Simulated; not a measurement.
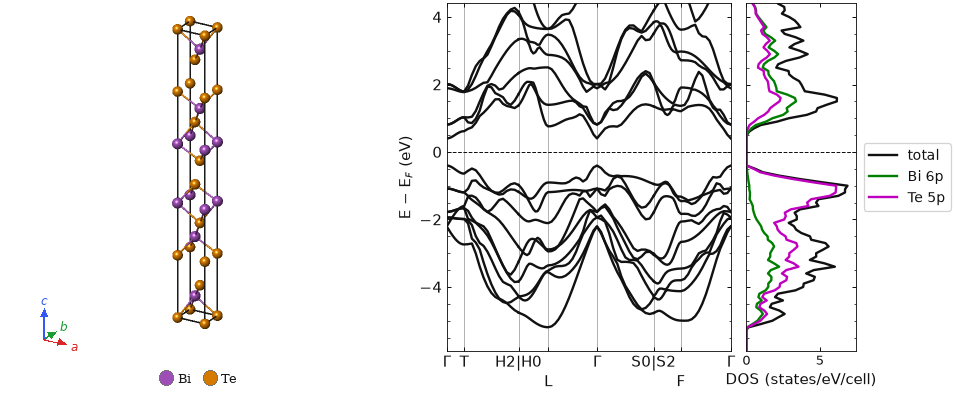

Band structure and density of states, beside the structure. Energies are counted from the Fermi level. The partial curves are projected on Löwdin-orthogonalised atomic shells.

Calculation on Bi2Te3, space group R-3m, 5 atoms in the cell; a = 11.03 Å, b = 11.03 Å, c = 11.03 Å, α = 23.27°, β = 23.27°, γ = 23.27°.

Computed with an electronic-structure code: DFT r2SCAN, scalar-relativistic, plane waves, PAW, no spin polarisation, 12×12×12 k mesh, 500 eV cutoff.

Read off the fundamental gap and say whether it is direct.

The material is gapped. The gap along this path is 0.80 eV and direct: both edges lie at Γ.

How wide is the upper valence band?

The upper group of valence states starts about 4.8 eV under the valence-band top (which lies at −0.4 eV on this axis), with a gap beneath it; it holds about 18 electrons a cell.

How many bands meet at the valence-band top?

The top valence level at Γ is a single band, not degenerate (spin aside).

What are the direct gaps at F, L and Γ?

The direct gaps are 2.53 eV at F, 1.66 eV at L and 0.80 eV at Γ.

Spin-orbit coupling is left out, which matters for Bi and Te.

The r2SCAN single point behind this (5 atoms in its input) needed 6.4 min of wall time on 2 threads of Arm Neoverse V2, with a peak memory of 3.9 GiB. The command was `dft run input.yaml --threads 2 --pin off --max-ram 5120MiB --backend cpu --events-out ev --progress --plain --runs-dir out`. The host was shared with other jobs. The program was a development build.
